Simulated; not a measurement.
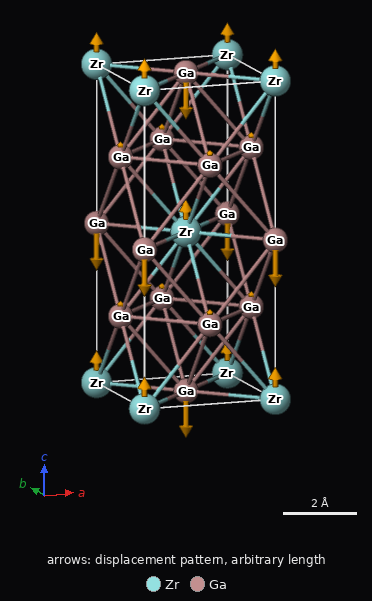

The lowest optical mode of solid ZrGa$_{3}$, space group I4/mmm (No. 139), at the zone centre. The orange arrows are the displacements of the atoms (eigenvector over the root of the mass), of arbitrary overall length and sign. A ball-and-stick model of the conventional cell (2 times the calculation's cell), seen slightly off an axis. Lengths and directions refer to the drawn axes.

Computed with DFT PBEsol, scalar-relativistic, plane waves, PAW. Set-up: plane-wave cutoff 420 eV; k-point mesh 14 × 14 × 14; occupations fermi dirac; smearing width 0.15 eV; no spin polarisation.

The frequencies depend somewhat on the k-mesh and the smearing.

> Is the structure stable against all modes at this point?

Yes: this softest mode has a real frequency, and so have all others here. That speaks for this wave vector alone: the rest of the zone isn't judged here. This is the A₂u mode at 55 cm⁻¹, the lowest optical level, infrared-active by symmetry. The Ga (2b) sublattice moves against the Zr and Ga (4d) sublattices, along c; the kinetic energy is shared as Ga 73 %, Zr 27 %. In this calculation the crystal has no gap, so free carriers would screen its infrared response.
